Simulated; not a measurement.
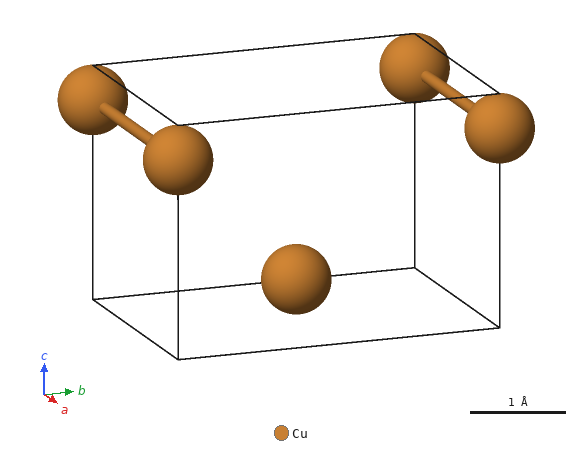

The image is a ball-and-stick drawing of a crystal, viewed slightly off an axis. The wireframe shows the conventional unit cell.

Lattice parameters: a = 2.56 Å, b = 3.62 Å, c = 2.56 Å, α = 90.00°, β = 90.00°, γ = 90.00°.

### How many atoms are there in one cell?

2 (copper), counting shared atoms by their share.

### What space-group symmetry does the structure have?

Pmmn (No. 59), with Cu on 2a.

### What kind of network do the bonds form?

The bonds build a three-dimensional framework.

It goes back to a structure as deposited in the Crystallography Open Database. The cell was then strained or its atoms displaced on purpose. It went into a calculation with the program.

At this level of theory the run's own cell isn't at rest (force components up to 1.4 eV/Å), so its distances can differ from those at equilibrium, the more so the softer the solid.

Time and hardware: the PBEsol single point behind this (2 atoms in its input) took 4 s of wall time on 2 threads of AMD EPYC 9R45 (Zen 5), with a peak memory of 0.66 GiB. The host was shared, and the program was a development build.
